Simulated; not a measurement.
## Geometry relaxation of Sc$_{8}$H (part 2 of 2)

Sc$_{8}$H (slab, 9 atoms in the cell); DFT LDA, scalar-relativistic, plane waves, PAW, no spin polarisation; cutoff 420 eV, 4×6×1 k-mesh, Gaussian smearing of 0.1 eV. The structure derives from an entry of the Crystallography Open Database. The input holds or restrains some coordinates.

Geometry of the input (Å; fractional positions):
```
6.4592  0.0000  0.0000
0.0000  4.9850  0.0000
0.0000  0.0000  19.0265
Sc 0.0000  0.7500  0.2102
Sc 0.5000  0.7500  0.2102
Sc 0.2500  0.2500  0.2592
Sc 0.7500  0.2500  0.2592
Sc 0.2500  0.7500  0.3431
Sc 0.7500  0.7500  0.3431
Sc 0.0000  0.2500  0.3956
Sc 0.5000  0.2500  0.3956
H  0.2500  0.6250  0.4441
```

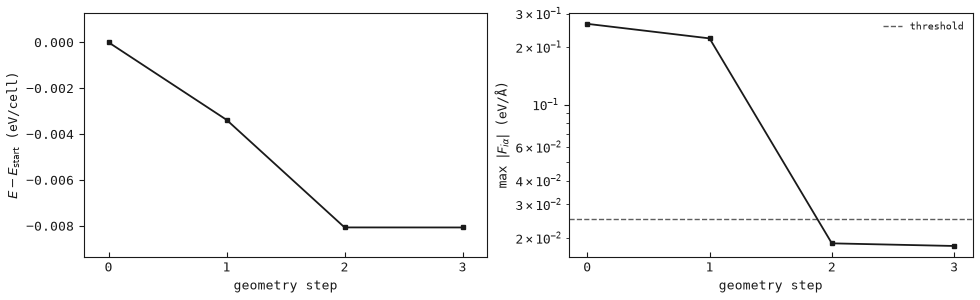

*Progress of the restrained relaxation, step by step (the first geometry is step 0 here and step 1 in the log).*

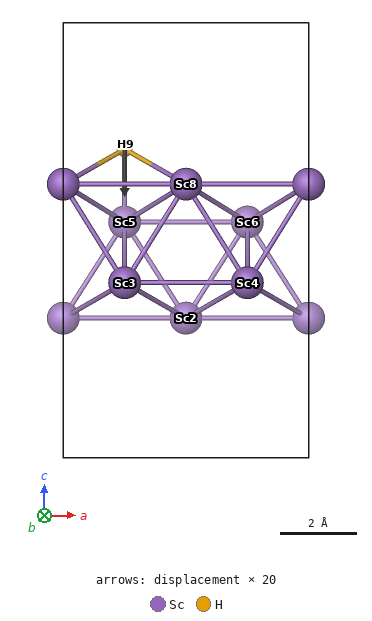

*The starting structure with the displacements as black arrows, magnified 20 times (ball-and-stick view of the cell of the calculation, with the vacuum cut short, along the b axis).*

The energy falls by 8.1 meV per cell of the calculation in 3 geometry steps. The largest force component left free by the constraints goes from 0.26 to 0.018 eV/Å. The largest move is that of H9, 0.063 Å. Sc stays in place. The cell stays as it was. Among the contacts that change: Sc5–H9 2.020 → 1.960 Å, Sc7–H9 2.637 → 2.616 Å. (Atoms are counted from 1 in the order of the input.)

```
SCF converged after 4 iterations
Free energy (F): -16722.857779 eV
Harris-Foulkes:  -16722.857779 eV  (|F-HF|=8.23e-9)
Internal energy: -16722.800180 eV  (E = F + TS)
E sigma→0 (E₀):  -16722.828980 eV
Entropy (-TS):   -0.057600 eV (-6.400 meV/atom)
Fermi energy:    0.599394 eV
Dipole field:    D = 0.006321 V/Å  (p = 0.021400 e·Å, saw-weighted, corrected)
Work function:   Φ+ = 3.5171 eV   Φ− = 3.6373 eV
Levels:          The Fermi level and band energies are counted from a zero that moves with the ramp; work functions are not
--- Per-component energies (eV) ---
  E_band       = -2097.949666
  E_kinetic    = 2098.473328
  E_local      = -44796.053972  (includes V_loc(G=0)·N_el)
  E_nonlocal   = 704.983763
  E_hartree    = 20934.939473
  E_xc         = -828.690928
  E_vxc        = -1033.307614  (∫ρ·V_xc dr)
  E_paw        = -7283.276495  (= ΣΔE_a)
  E_vpaw       = -942.175919  (= ΣTr[D̂ρ^β])
  E_aug_tail   = -0.000944  (compensation charges beyond the density's cutoff)
  E_efield     = 0.000068  (sawtooth field / dipole correction)
  E_vefield    = 0.252508  (∫n·V_field dr)
  E_ewald      = 12444.386146
  E_core_change = 2.439382  (= ΣΔE_core)
  E_smearing   = -0.057600  (= −TS)
  E_closure    = -0.000000  (closes the sum)
  Σ components = -16722.857779   (vs F -16722.857779, Δ=0.00e0)
--- Forces (eV/Å), atoms counted from 1 ---
  atom   1  Sc    -0.10099492    -0.02752316    -0.31476756
  atom   2  Sc     0.10099492    -0.02752316    -0.31476756
  atom   3  Sc     0.00000000     0.03710029     0.16137665
  atom   4  Sc     0.00000000     0.06529560     0.25420589
  atom   5  Sc    -0.00000000    -0.07693823     0.00077933
  atom   6  Sc    -0.00000000    -0.00316468    -0.17691318
  atom   7  Sc     0.52318754     0.46040789     0.18590822
  atom   8  Sc    -0.52318754     0.46040789     0.18590822
  atom   9  H      0.00000000    -0.88807810     0.01815463
  max |Σ_I F_I| component: 1.15e-4 eV/Å
--- Band table (eV; the first three rows and the last of 12) ---
  k-point 0: bands = ["-48.6453", "-48.6191", "-48.5153", "-48.4871", "-48.0649", "-48.0098", "-47.9886", "-47.7714", "-27.6850", "-27.6553", "-27.6334", "-27.5896", "-27.5592", "-27.5537", "-27.5193", "-27.5185", "-27.5063", "-27.4123", "-27.3396", "-27.2623", "-27.0865", "-27.0699", "-27.0441", "-27.0196", "-26.9762", "-26.9474", "-26.8885", "-26.8353", "-26.7523", "-26.7272", "-26.6723", "-26.5981", "-4.2141", "-2.9000", "-1.5526", "-0.9281", "-0.5890", "-0.5760", "-0.4557", "-0.4138", "-0.0444", "-0.0442", "0.1995", "0.2191", "0.3448", "0.5989", "0.7381", "0.8969", "1.1786", "1.4794", "1.6847", "1.8086", "1.8658", "1.8701"]
  k-point 1: bands = ["-48.6448", "-48.6191", "-48.5146", "-48.4871", "-48.0617", "-48.0108", "-47.9909", "-47.7727", "-27.6878", "-27.6552", "-27.6222", "-27.5981", "-27.5708", "-27.5651", "-27.5250", "-27.5146", "-27.4929", "-27.4266", "-27.3375", "-27.2604", "-27.0740", "-27.0563", "-27.0372", "-27.0199", "-26.9908", "-26.9385", "-26.8760", "-26.8373", "-26.7638", "-26.7283", "-26.6699", "-26.6043", "-4.0367", "-2.8042", "-1.5569", "-0.9127", "-0.7140", "-0.6468", "-0.6116", "-0.4498", "0.0234", "0.1728", "0.2864", "0.3929", "0.4365", "0.4693", "0.7761", "1.0902", "1.1815", "1.3742", "1.5132", "1.7935", "1.8330", "1.9649"]
  k-point 2: bands = ["-48.6439", "-48.6190", "-48.5132", "-48.4870", "-48.0537", "-48.0155", "-47.9942", "-47.7753", "-27.6918", "-27.6544", "-27.6133", "-27.6056", "-27.5908", "-27.5733", "-27.5465", "-27.5079", "-27.4659", "-27.4529", "-27.3333", "-27.2565", "-27.0673", "-27.0330", "-27.0240", "-27.0230", "-26.9766", "-26.9378", "-26.8554", "-26.8415", "-26.7926", "-26.7304", "-26.6655", "-26.6143", "-3.5732", "-2.5669", "-1.5739", "-1.2642", "-0.7921", "-0.7713", "-0.6851", "-0.6114", "0.0185", "0.2599", "0.3535", "0.5967", "0.6861", "0.7761", "1.0116", "1.1474", "1.3103", "1.3294", "1.5844", "1.6469", "1.7043", "1.8350"]
  k-point 11: bands = ["-48.6313", "-48.6312", "-48.4999", "-48.4996", "-48.0474", "-48.0126", "-48.0030", "-47.7772", "-27.6712", "-27.6702", "-27.5951", "-27.5906", "-27.5571", "-27.5424", "-27.4898", "-27.4823", "-27.4532", "-27.4511", "-27.4134", "-27.4121", "-27.0298", "-27.0294", "-26.9959", "-26.9703", "-26.9395", "-26.9337", "-26.9330", "-26.8359", "-26.8133", "-26.7713", "-26.6642", "-26.6188", "-3.0729", "-1.5769", "-1.5619", "-1.5536", "-1.2401", "-0.3918", "-0.3668", "-0.3465", "-0.1140", "0.2762", "0.3345", "0.3451", "0.8909", "1.0941", "1.1431", "1.1562", "1.1946", "1.2162", "1.2295", "1.2515", "1.5375", "1.5434"]
--- Relaxed structure (4 steps of the walk, 4 accepted, 0 SCFs on fresh bases) ---
  F+E_penalty+E_count = -16722.85777945 eV   max|allowed force component| = 1.815e-2 eV/Å
  atoms:
    - { symbol: Sc, position: [0.0, 0.75, 0.21023310980000004] }
    - { symbol: Sc, position: [0.5, 0.75, 0.21023310980000004] }
    - { symbol: Sc, position: [0.25, 0.25, 0.25923323010000004] }
    - { symbol: Sc, position: [0.75, 0.25, 0.25923323010000004] }
    - { symbol: Sc, position: [0.25, 0.75, 0.34314530960000006] }
    - { symbol: Sc, position: [0.75, 0.75, 0.34314530960000006] }
    - { symbol: Sc, position: [0.0, 0.25, 0.3955798094000001] }
    - { symbol: Sc, position: [0.5, 0.25, 0.3955798094000001] }
    - { symbol: H, position: [0.25, 0.625, 0.44081495400880977] }
```

### Trajectory as extended XYZ (Å, eV, eV/Å), 4 frames, from step=1 to step=4
```
9
Lattice="6.4592 0.0000 0.0000 0.0000 4.9850 0.0000 0.0000 0.0000 19.0265" Properties=species:S:1:pos:R:3:forces:R:3 step=1 energy=-16722.84971
Sc    0.0000    3.7387    4.0000   -0.0938  -0.0257  -0.3066
Sc    3.2296    3.7387    4.0000    0.0938  -0.0257  -0.3066
Sc    1.6148    1.2462    4.9323    0.0000   0.0323   0.1691
Sc    4.8444    1.2462    4.9323    0.0000   0.0647   0.2538
Sc    1.6148    3.7387    6.5289    0.0000  -0.1575   0.2326
Sc    4.8444    3.7387    6.5289    0.0000  -0.0073  -0.1806
Sc    0.0000    1.2462    7.5265    0.5199   0.4519   0.2025
Sc    3.2296    1.2462    7.5265   -0.5199   0.4519   0.2025
H     1.6148    3.1156    8.4504    0.0000  -0.7846  -0.2649
9
Lattice="6.4592 0.0000 0.0000 0.0000 4.9850 0.0000 0.0000 0.0000 19.0265" Properties=species:S:1:pos:R:3:forces:R:3 step=2 energy=-16722.85309
Sc    0.0000    3.7387    4.0000   -0.1048  -0.0288  -0.3195
Sc    3.2296    3.7387    4.0000    0.1048  -0.0288  -0.3195
Sc    1.6148    1.2462    4.9323    0.0000   0.0405   0.1569
Sc    4.8444    1.2462    4.9323    0.0000   0.0657   0.2546
Sc    1.6148    3.7387    6.5289    0.0000  -0.0131  -0.1726
Sc    4.8444    3.7387    6.5289    0.0000  -0.0004  -0.1738
Sc    0.0000    1.2462    7.5265    0.5247   0.4655   0.1758
Sc    3.2296    1.2462    7.5265   -0.5247   0.4655   0.1758
H     1.6148    3.1156    8.3476    0.0000  -0.9657   0.2223
9
Lattice="6.4592 0.0000 0.0000 0.0000 4.9850 0.0000 0.0000 0.0000 19.0265" Properties=species:S:1:pos:R:3:forces:R:3 step=3 energy=-16722.85778
Sc    0.0000    3.7387    4.0000   -0.1008  -0.0274  -0.3149
Sc    3.2296    3.7387    4.0000    0.1008  -0.0274  -0.3149
Sc    1.6148    1.2462    4.9323    0.0000   0.0369   0.1611
Sc    4.8444    1.2462    4.9323    0.0000   0.0651   0.2549
Sc    1.6148    3.7387    6.5289    0.0000  -0.0768   0.0005
Sc    4.8444    3.7387    6.5289    0.0000  -0.0030  -0.1767
Sc    0.0000    1.2462    7.5265    0.5224   0.4603   0.1859
Sc    3.2296    1.2462    7.5265   -0.5224   0.4603   0.1859
H     1.6148    3.1156    8.3872    0.0000  -0.8883   0.0187
9
Lattice="6.4592 0.0000 0.0000 0.0000 4.9850 0.0000 0.0000 0.0000 19.0265" Properties=species:S:1:pos:R:3:forces:R:3 step=4 energy=-16722.85778
Sc    0.0000    3.7387    4.0000   -0.1010  -0.0275  -0.3148
Sc    3.2296    3.7387    4.0000    0.1010  -0.0275  -0.3148
Sc    1.6148    1.2462    4.9323    0.0000   0.0371   0.1614
Sc    4.8444    1.2462    4.9323    0.0000   0.0653   0.2542
Sc    1.6148    3.7387    6.5289    0.0000  -0.0769   0.0008
Sc    4.8444    3.7387    6.5289    0.0000  -0.0032  -0.1769
Sc    0.0000    1.2462    7.5265    0.5232   0.4604   0.1859
Sc    3.2296    1.2462    7.5265   -0.5232   0.4604   0.1859
H     1.6148    3.1156    8.3872    0.0000  -0.8881   0.0182
```

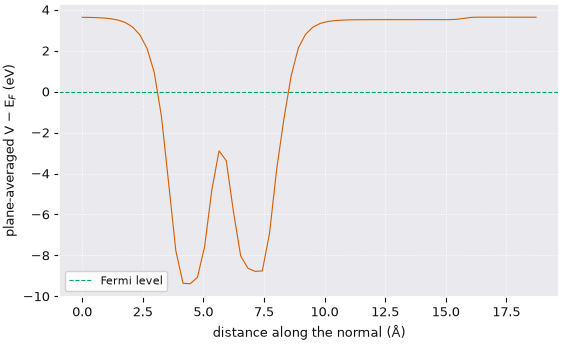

*Plane average of the electrostatic potential energy of an electron across the cell, from the Fermi level.*

The vacuum level lies 3.52 eV above the Fermi level on the upper side and 3.64 eV on the lower.

The LDA relaxation behind this (9 atoms in its input) took 40 s on 4 threads of Arm Neoverse V1, with a peak memory of 1.1 GiB. Launch command: `dft run input.yaml --threads 4 --pin off --max-ram 12288MiB --backend cpu --events-out ev --progress --plain --runs-dir out`. The host was shared, so the time is rough. The program was a development build.
